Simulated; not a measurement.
```cif
data_structure
_symmetry_space_group_name_H-M 'P 1'
_symmetry_Int_Tables_number 1
_cell_length_a 4.1069
_cell_length_b 4.1069
_cell_length_c 6.9980
_cell_angle_alpha 90.000
_cell_angle_beta 90.000
_cell_angle_gamma 120.000
_cell_volume 102.22
loop_
_atom_site_label
_atom_site_type_symbol
_atom_site_fract_x
_atom_site_fract_y
_atom_site_fract_z
_atom_site_occupancy
Eu1 Eu 0.00000 0.00000 0.00000 1
P1 P 0.66667 0.33333 0.72894 1
P2 P 0.33333 0.66667 0.27106 1
Zn1 Zn 0.66667 0.33333 0.36713 1
Zn2 Zn 0.33333 0.66667 0.63287 1
```

Space group P-3m1; a cell that goes back to a database of computed crystals (as listed there, or changed since), not necessarily the ambient phase; started from the EuZn2P2 prototype, which need not be the ambient phase; changed on purpose from its base cell (volume × 1.040); computed pressure about −3 GPa in this cell; no Hubbard U on the f states and no spin–orbit coupling; spin-polarised.

Computed with an electronic-structure code, DFT r2SCAN, scalar-relativistic, plane waves, PAW.

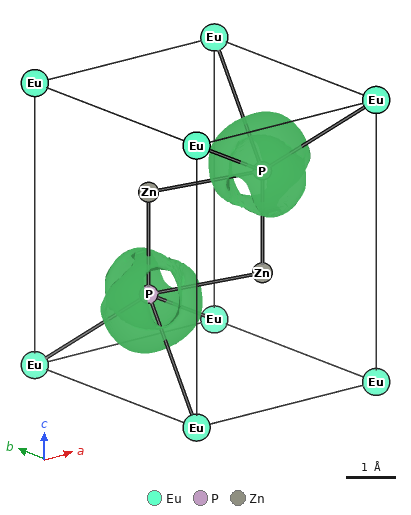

EuZn₂P₂. Isosurface of the electron localisation function at 0.8 (green), seen at an oblique angle. Only the valence region is drawn (cores and ρ < 0.01 e/Å³ removed). Sticks mark near contacts.

Core electrons are frozen (PAW), and the valence fields are smoothed inside the atomic spheres.

Where are the electrons localised?

The ELF exceeds this value in two regions wrapped around P (the valence shell of each), counted in one cell of 5 atoms. Regions shared between cells count once. Along the contacts the grid gives the following. Zn–P (2.46 Å): the ELF peaks at about 0.85 in the valence shell of P, 0.9 Å from its nucleus, and is about 0.60 at the midpoint. Eu–P (3.04 Å): the ELF peaks at about 0.85 in the valence shell of P, 0.9 Å from its nucleus, and drops to about 0.10 between the two atoms.

How are the moments arranged in this solution?

Parallel moments, as they must be, since the calculation's own cell holds one magnetic site; site moments Eu: +6.8 μB in one cell of 5 atoms.

Time and hardware: the r2SCAN fixed-volume relaxation behind this (5 atoms in its input) took 47 s of wall time on 4 threads of Arm Neoverse V2, with a peak memory of 0.9 GiB. The command was `dft run input.yaml --threads 4 --pin off --max-ram 7168MiB --backend cpu --events-out ev --progress --plain --runs-dir out`. The host was shared, and the program was a development build.
